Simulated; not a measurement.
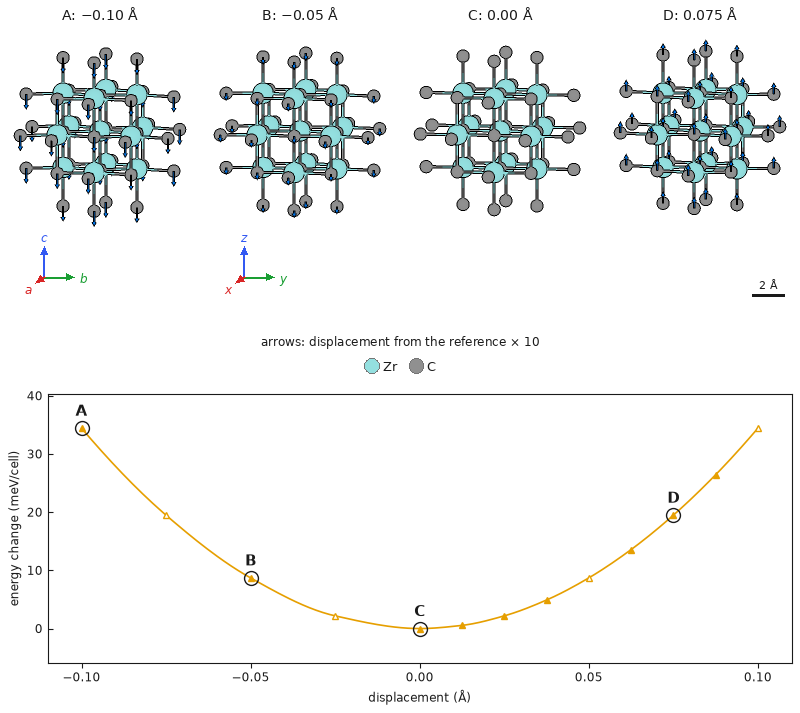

Crystalline ZrC (Fm-3m): the whole C sublattice is shifted rigidly, along Cartesian [0 0 1], all else fixed. The lettered frames are marked on the plot. Hollow markers are points alike by symmetry, not computed again. A ball-and-stick model of the conventional cell (4 times the calculation's cell), seen along the a axis, with a slight tilt. Blue arrows: displacements from the reference. Lengths and directions refer to the drawn axes.

Level of theory: DFT PBE, scalar-relativistic, plane waves, PAW. (plane-wave cutoff 420 eV; k-point mesh 18 × 18 × 18; occupations gaussian; smearing width 0.15 eV; no spin polarisation). Energies (free energies at the smearing named) are counted from the cell as listed in its source, which wasn't relaxed.

Q: What does the scan show?

A: Of the computed points the lowest is at the displacement 0.00 Å, 0.0 meV/cell. A fit over the points gives a curvature at zero of about 7 eV/Å² per cell. The well is symmetric. At the highest point the shortest interatomic distance is 2.25 Å, against 2.35 Å in the reference. The distortion takes the space group from Fm-3m to I4mm.

Time and hardware: 9 of the runs behind this (PBE single point; inputs of 2 atoms) took 3.9 to 16 s of wall time each (median 11 s), on one thread of Arm Neoverse V2. Launch command: `dft run input.yaml --threads 1 --pin off --max-ram 2560MiB --backend cpu --events-out ev --progress --plain --runs-dir out`. The hosts were shared with other jobs. The program was a development build.
